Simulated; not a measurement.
## Run report: Zr₁₂H₆C₂O₂₅, single-point calculation (part 2 of 2)

Zr₁₂H₆C₂O₂₅ (slab, 45 atoms in the cell); DFT PBE+D3(BJ), scalar-relativistic, plane waves, PAW, no spin polarisation; cutoff 420 eV, 3×3×1 k-mesh, Gaussian smearing of 0.05 eV. The structure derives from an entry of the Crystallography Open Database. It belongs to a series of runs on one base structure; here: the whole at its places in the relaxed adsorbed structure.

**Output, continued**
```
  k-point 0: bands = ["-48.4987", "-48.4734", "-48.4706", "-48.4682", "-48.4537", "-48.4506", "-48.3920", "-48.2011", "-48.1843", "-48.1801", "-48.0915", "-47.8933", "-26.9944", "-26.9562", "-26.9475", "-26.8849", "-26.8545", "-26.8370", "-26.8289", "-26.6838", "-26.6548", "-26.6023", "-26.5765", "-26.5741", "-26.5668", "-26.4868", "-26.4625", "-26.4448", "-26.4331", "-26.4136", "-26.3984", "-26.3736", "-26.3563", "-26.3501", "-26.3493", "-26.3101", "-26.2776", "-26.2714", "-26.2708", "-26.2541",
      "-26.2400", "-26.2133", "-26.1494", "-26.1297", "-26.0778", "-26.0466", "-25.9645", "-25.8684", "-18.5377", "-18.2295", "-17.7489", "-17.5149", "-17.4493", "-17.4400", "-17.2706", "-17.2061", "-17.0022", "-16.8932", "-16.8587", "-16.8578", "-16.7617", "-16.7230", "-16.6974", "-16.5914", "-16.5243", "-16.1863", "-15.9084", "-15.8963", "-15.8847", "-15.8235", "-15.7915", "-15.7581", "-15.6972", "-12.2276", "-8.8867", "-6.3822", "-5.8397", "-5.8039", "-5.7645", "-5.4804",
      "-5.3810", "-5.3451", "-5.0896", "-4.9993", "-4.7214", "-4.7005", "-4.6395", "-4.6184", "-4.5794", "-4.4699", "-4.4264", "-4.3653", "-4.3394", "-4.3185", "-4.3036", "-4.2599", "-4.0236", "-4.0067", "-3.8609", "-3.8290", "-3.7987", "-3.7419", "-3.7168", "-3.6986", "-3.5852", "-3.2836", "-3.1999", "-3.1582", "-3.0675", "-2.9167", "-2.7232", "-2.6203", "-2.5884", "-2.5315", "-2.4366", "-2.3585", "-2.3319", "-2.2725", "-2.2711", "-2.2641",
      "-2.1450", "-2.1255", "-2.0092", "-1.9878", "-1.9518", "-1.9485", "-1.9371", "-1.8792", "-1.8466", "-1.8394", "-1.7919", "-1.7112", "-1.6920", "-1.6751", "-1.6528", "-1.5897", "-1.5478", "-1.4750", "-1.3836", "-1.3159", "-1.2852", "-1.1873", "-1.0844", "-1.0255", "-0.9569", "-0.9237", "-0.8396", "-0.8304", "-0.7853", "-0.6336", "-0.5665", "-0.5516", "-0.4738", "-0.3862", "3.2436", "3.2552", "3.3494", "3.5206", "3.5975", "3.6533",
      "3.6798", "3.6862", "3.7040", "3.7423", "3.8047", "3.8292", "3.8543", "3.9239", "4.0187", "4.1073", "4.1442", "4.1859", "4.2031", "4.2507", "4.3721", "4.4078", "4.4728", "4.5063", "4.6211", "4.7616", "4.7773", "4.8162", "4.8600", "5.1173", "5.3715", "5.4286", "5.5461", "5.7853", "5.8014", "5.8379", "5.9098", "5.9251", "6.0154", "6.0579", "6.0855", "6.1280", "6.2408", "6.3809", "6.5411"]
  k-point 1: bands = ["-48.4925", "-48.4749", "-48.4702", "-48.4681", "-48.4576", "-48.4510", "-48.3927", "-48.1972", "-48.1873", "-48.1808", "-48.0917", "-47.8936", "-26.9198", "-26.8857", "-26.8691", "-26.8111", "-26.7831", "-26.7699", "-26.7557", "-26.6578", "-26.6302", "-26.6084", "-26.5906", "-26.5796", "-26.5569", "-26.5289", "-26.4958", "-26.4648", "-26.4546", "-26.4413", "-26.4383", "-26.4074", "-26.3834", "-26.3790", "-26.3552", "-26.3418", "-26.3330", "-26.2968", "-26.2722", "-26.2629",
      "-26.2481", "-26.2301", "-26.2115", "-26.1549", "-26.1233", "-26.0536", "-26.0020", "-25.9205", "-18.4884", "-17.9584", "-17.6633", "-17.4805", "-17.3066", "-17.2104", "-17.1938", "-17.1169", "-17.0088", "-16.9582", "-16.8481", "-16.8230", "-16.7737", "-16.7344", "-16.6547", "-16.5699", "-16.5288", "-16.3362", "-16.0307", "-15.9892", "-15.9840", "-15.9765", "-15.9361", "-15.8786", "-15.8376", "-12.2265", "-8.8866", "-6.3100", "-5.5346", "-5.4594", "-5.4106", "-5.3600",
      "-5.1373", "-5.0755", "-5.0398", "-4.9378", "-4.8232", "-4.7691", "-4.6654", "-4.6088", "-4.5387", "-4.4718", "-4.4142", "-4.3689", "-4.3481", "-4.2841", "-4.1718", "-4.1210", "-4.0659", "-4.0035", "-3.9553", "-3.9094", "-3.8081", "-3.7544", "-3.6915", "-3.5365", "-3.4816", "-3.3737", "-3.3529", "-3.2221", "-3.1446", "-3.0723", "-3.0184", "-2.9673", "-2.9102", "-2.7991", "-2.7364", "-2.7255", "-2.6484", "-2.5327", "-2.4726", "-2.4093",
      "-2.3620", "-2.2761", "-2.2110", "-2.1592", "-2.0769", "-2.0507", "-1.9626", "-1.9466", "-1.8681", "-1.8373", "-1.6871", "-1.6557", "-1.5998", "-1.5446", "-1.4857", "-1.4071", "-1.3601", "-1.3215", "-1.2816", "-1.2575", "-1.2062", "-1.1830", "-1.1129", "-1.0626", "-0.9749", "-0.9388", "-0.8640", "-0.8124", "-0.7285", "-0.6764", "-0.6145", "-0.5607", "-0.5430", "-0.2853", "3.4021", "3.4329", "3.4802", "3.5940", "3.6271", "3.6835",
      "3.7366", "3.7717", "3.8159", "3.8446", "3.9126", "3.9496", "3.9929", "4.0610", "4.0784", "4.1346", "4.1842", "4.2184", "4.2474", "4.3208", "4.4324", "4.4822", "4.5735", "4.7026", "4.7305", "4.7695", "4.8183", "4.8674", "5.0973", "5.2516", "5.3795", "5.6413", "5.7214", "5.9133", "5.9660", "5.9824", "6.0365", "6.1069", "6.1451", "6.2788", "6.3505", "6.4462", "6.4862", "6.5603", "6.6702"]
  k-point 2: bands = ["-48.4916", "-48.4779", "-48.4692", "-48.4682", "-48.4538", "-48.4535", "-48.3929", "-48.2003", "-48.1844", "-48.1800", "-48.0923", "-47.8936", "-26.9184", "-26.8800", "-26.8730", "-26.8162", "-26.7825", "-26.7695", "-26.7621", "-26.6665", "-26.6305", "-26.6214", "-26.6115", "-26.5485", "-26.5470", "-26.5135", "-26.4956", "-26.4943", "-26.4476", "-26.4468", "-26.4101", "-26.4050", "-26.3832", "-26.3760", "-26.3537", "-26.3394", "-26.3084", "-26.2965", "-26.2831", "-26.2586",
      "-26.2503", "-26.2413", "-26.1977", "-26.1528", "-26.1293", "-26.1011", "-26.0222", "-25.8837", "-18.4775", "-17.9931", "-17.7279", "-17.4696", "-17.2557", "-17.2127", "-17.1892", "-17.0981", "-16.9914", "-16.9259", "-16.9063", "-16.7809", "-16.7522", "-16.7146", "-16.6719", "-16.5590", "-16.5178", "-16.3602", "-16.0311", "-16.0149", "-15.9888", "-15.9818", "-15.9225", "-15.9021", "-15.8440", "-12.2258", "-8.8851", "-6.3073", "-5.5468", "-5.4555", "-5.4278", "-5.3699",
      "-5.1702", "-5.1307", "-5.0059", "-4.9158", "-4.7987", "-4.7888", "-4.6181", "-4.5428", "-4.4876", "-4.4549", "-4.4229", "-4.4017", "-4.3281", "-4.2675", "-4.1974", "-4.1457", "-4.0617", "-3.9831", "-3.9485", "-3.9274", "-3.7783", "-3.7467", "-3.6620", "-3.6473", "-3.4657", "-3.3866", "-3.3384", "-3.2992", "-3.1745", "-3.0870", "-3.0501", "-2.9544", "-2.9126", "-2.8122", "-2.7676", "-2.7435", "-2.6103", "-2.5050", "-2.4603", "-2.4089",
      "-2.3284", "-2.2744", "-2.2170", "-2.1561", "-2.0823", "-2.0023", "-1.9808", "-1.9092", "-1.8958", "-1.8114", "-1.7024", "-1.6254", "-1.6091", "-1.5802", "-1.4794", "-1.4281", "-1.3312", "-1.2881", "-1.2716", "-1.2607", "-1.2234", "-1.1675", "-1.1612", "-1.1091", "-0.9756", "-0.8864", "-0.8630", "-0.7768", "-0.7458", "-0.6592", "-0.6330", "-0.6185", "-0.4521", "-0.3238", "3.4076", "3.4374", "3.4832", "3.5511", "3.6707", "3.7221",
      "3.7308", "3.7847", "3.8135", "3.8526", "3.9092", "3.9371", "3.9397", "4.0306", "4.0803", "4.1580", "4.1694", "4.2521", "4.2870", "4.3093", "4.3532", "4.4300", "4.6464", "4.6918", "4.7166", "4.7563", "4.8223", "4.8351", "5.0484", "5.3618", "5.4524", "5.6330", "5.7053", "5.9055", "5.9434", "5.9745", "6.0429", "6.1050", "6.1558", "6.2360", "6.2707", "6.4029", "6.5045", "6.5389", "6.7180"]
  k-point 4: bands = ["-48.4925", "-48.4747", "-48.4704", "-48.4680", "-48.4578", "-48.4508", "-48.3927", "-48.1973", "-48.1872", "-48.1808", "-48.0917", "-47.8936", "-26.9199", "-26.8860", "-26.8687", "-26.8111", "-26.7832", "-26.7700", "-26.7556", "-26.6575", "-26.6304", "-26.6086", "-26.5909", "-26.5810", "-26.5567", "-26.5288", "-26.4951", "-26.4650", "-26.4547", "-26.4412", "-26.4384", "-26.4074", "-26.3847", "-26.3789", "-26.3555", "-26.3418", "-26.3319", "-26.2968", "-26.2720", "-26.2627",
      "-26.2489", "-26.2296", "-26.2118", "-26.1537", "-26.1216", "-26.0543", "-25.9998", "-25.9229", "-18.4890", "-17.9581", "-17.6627", "-17.4796", "-17.3085", "-17.2110", "-17.1922", "-17.1184", "-17.0091", "-16.9586", "-16.8503", "-16.8208", "-16.7755", "-16.7321", "-16.6546", "-16.5732", "-16.5261", "-16.3361", "-16.0307", "-15.9893", "-15.9839", "-15.9752", "-15.9364", "-15.8779", "-15.8378", "-12.2262", "-8.8892", "-6.3106", "-5.5447", "-5.4466", "-5.4066", "-5.3673",
      "-5.1366", "-5.0726", "-5.0353", "-4.9375", "-4.8264", "-4.7684", "-4.6648", "-4.6146", "-4.5374", "-4.4696", "-4.3932", "-4.3713", "-4.3441", "-4.2828", "-4.1821", "-4.1400", "-4.0612", "-4.0324", "-3.9480", "-3.9157", "-3.7977", "-3.7476", "-3.6843", "-3.5326", "-3.4788", "-3.3799", "-3.3587", "-3.2178", "-3.1552", "-3.0861", "-3.0058", "-2.9692", "-2.8564", "-2.8216", "-2.7553", "-2.7265", "-2.5979", "-2.5367", "-2.4756", "-2.4019",
      "-2.3593", "-2.2793", "-2.2128", "-2.1588", "-2.0912", "-2.0502", "-1.9733", "-1.9466", "-1.8697", "-1.8326", "-1.6814", "-1.6604", "-1.6028", "-1.5455", "-1.4886", "-1.4078", "-1.3427", "-1.3177", "-1.2903", "-1.2548", "-1.2246", "-1.1844", "-1.1089", "-1.0666", "-0.9746", "-0.9420", "-0.8682", "-0.8226", "-0.7456", "-0.6780", "-0.6277", "-0.5677", "-0.5035", "-0.2681", "3.4040", "3.4317", "3.4809", "3.5936", "3.6259", "3.6825",
      "3.7361", "3.7715", "3.8156", "3.8432", "3.9134", "3.9522", "3.9927", "4.0646", "4.0771", "4.1315", "4.1821", "4.2100", "4.2394", "4.3240", "4.4320", "4.4916", "4.6058", "4.6755", "4.7307", "4.7714", "4.8109", "4.8610", "5.0778", "5.2158", "5.3729", "5.6426", "5.7060", "5.9132", "5.9679", "5.9823", "6.0361", "6.1047", "6.1404", "6.2551", "6.3202", "6.4339", "6.4736", "6.5117", "6.6612"]
```

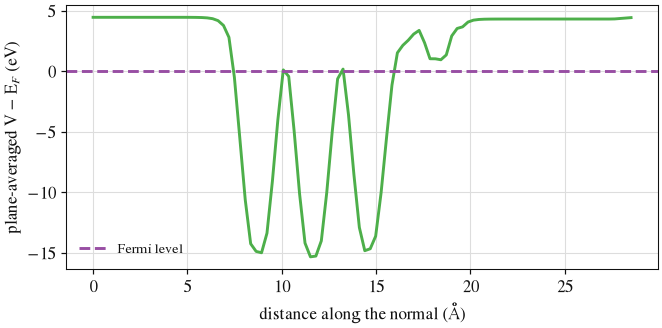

Figure 1. Plane average of the electrostatic potential energy of an electron across the cell, from the Fermi level. The vacuum level lies 4.32 eV above the Fermi level on the upper side and 4.46 eV on the lower.

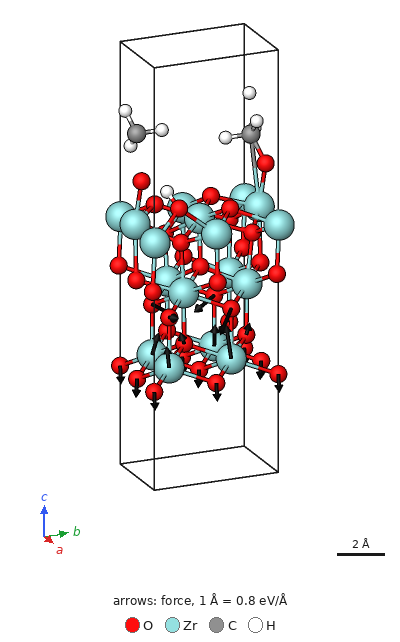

Figure 2. Forces on the atoms as black arrows (ball-and-stick view of the cell of the calculation, with the vacuum cut short, seen slightly off an axis); the smallest are left out. The largest act on Zr8 (1.21 eV/Å); O13 (1.17 eV/Å); O16 (1.11 eV/Å); O15 (1.10 eV/Å), among others. Atoms are counted from 1 in the order of the input and aren't labelled in the picture. The geometry is not a stationary point of this energy.

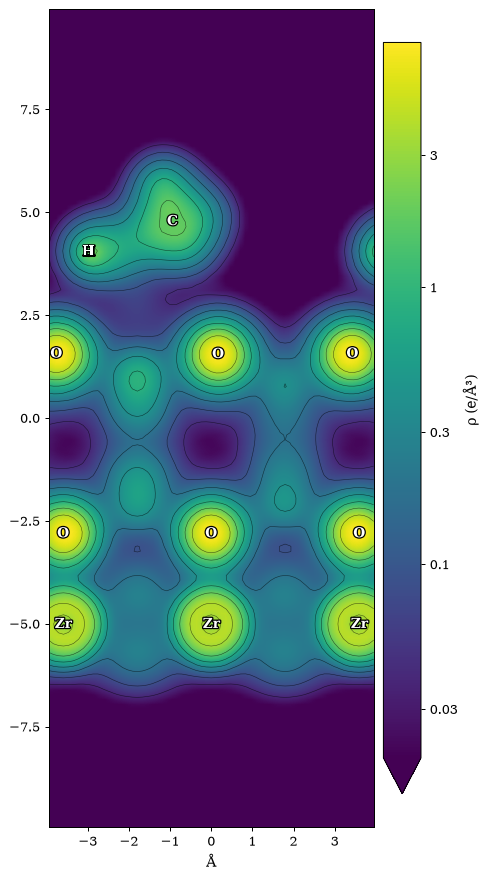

Figure 3. Valence electron density on the (100) plane of the calculation cell, a cut from vacuum to vacuum. The section cuts through Zr, O, C and H sites. The density dies away to nearly zero in the vacuum. The plotted fields are those of the smooth pseudo-waves, so they aren't physical inside the PAW spheres.

Time and hardware: the PBE+D3(BJ) single point behind this (45 atoms in its input) took 28 s of wall time on 4 threads of Intel Xeon 6975P-C (Granite Rapids), with a peak memory of 4.8 GiB. Launch command: `dft run input.yaml --threads 4 --pin off --max-ram 10240MiB --backend cpu --events-out ev --progress --plain --runs-dir out`. The host was shared, and the program was a development build.
